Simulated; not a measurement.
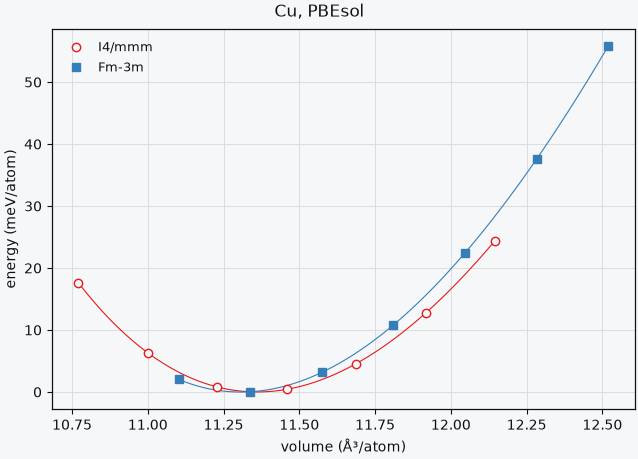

Plotted: energy against volume, with one curve for each structure, for Cu. Each energy curve has its own zero, so the curves don't rank the structures.

How it was computed, with an electronic-structure code: all-electron LAPW DFT, no spin polarisation; energies at scaled volumes of the given cell, shape and fractions fixed, counted from the fit's minimum, third-order Birch-Murnaghan fit. Level: PBEsol.

| setting | value |
| --- | --- |
| k mesh | 13×13×13 |
| occupations | Fermi–Dirac |
| smearing width | 0.05 eV |
| potentials | all electron LAPW, scalar relativistic |

**Order the curves by fitted equilibrium volume, smallest first.**

Fm-3m 11.307, I4/mmm 11.361 Å³/atom.

**Order the curves by fitted bulk modulus, smallest first.**

I4/mmm 165.3, Fm-3m 168.9 GPa.

Limits of the calculation: the atomic fractions, and in a volume scan the shape, are frozen while scaling, which makes layered, chain and framework solids too stiff.

Run times: of two timed runs behind this (PBEsol equation of state), the shorter needed 35 s of wall time and the longer 82 s, on one thread of Arm Neoverse V2 or Intel Xeon Platinum 8488C (Sapphire Rapids). The hosts were shared, and the program was a development build.
